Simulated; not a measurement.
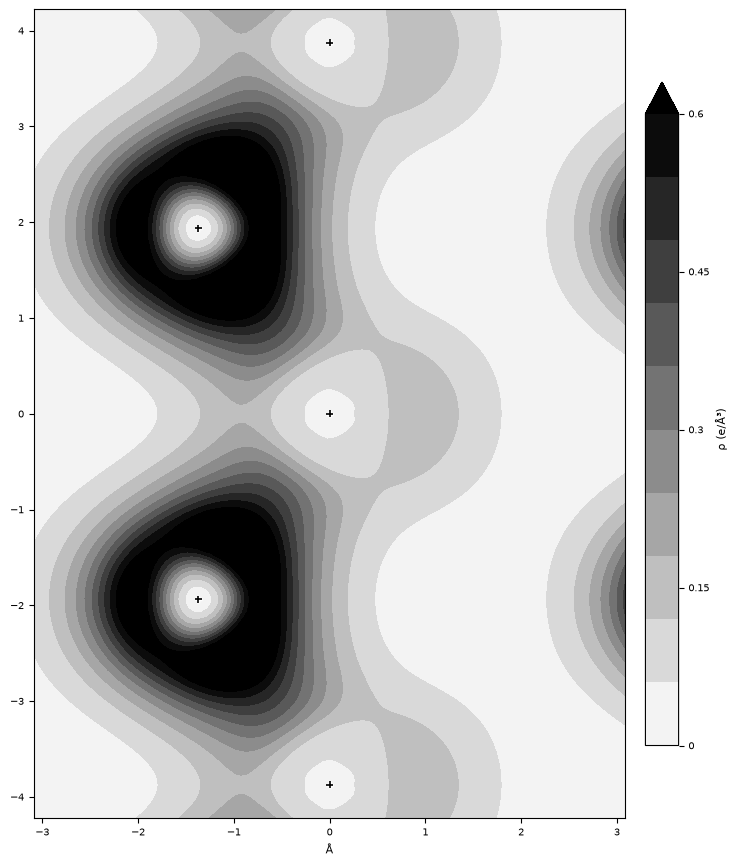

The valence electron density on a plane through atoms (crosses mark nuclei in the plane).

Method: DFT r2SCAN, scalar-relativistic, plane waves, PAW.

Candidates:
A. Ti$_{3}$B$_{5}$, a = 3.18 Å, b = 3.35 Å, c = 7.27 Å, α = 90.00°, β = 90.00°, γ = 90.00°. Space group Pmmm; computed without spin polarisation.
B. AlP, a = 5.48 Å, b = 5.48 Å, c = 5.48 Å, α = 90.00°, β = 90.00°, γ = 90.00°. Space group F-43m.
C. Ti$_{3}$Al$_{5}$, a = 3.90 Å, b = 4.02 Å, c = 8.07 Å, α = 90.00°, β = 90.00°, γ = 90.00°. Space group Pmmm; a cell that goes back to a database of computed crystals (as listed there, or changed since), not necessarily the ambient phase; computed without spin polarisation.

Question: Which candidate gave the map?

Answer: Candidate B: AlP on the (101) plane of the conventional cell, which holds Al and P. Al–P (2.37 Å): the density is about 0.52 e/Å³ at the midpoint.

Time and hardware: 3 timed runs behind this (r2SCAN cell relaxation; inputs of 2 to 8 atoms) needed 7.1 s to 2.2 min of wall time each, on 2 threads of various AMD EPYC and Intel Xeon processors. The hosts were shared, so the times are rough. The program was a development build.
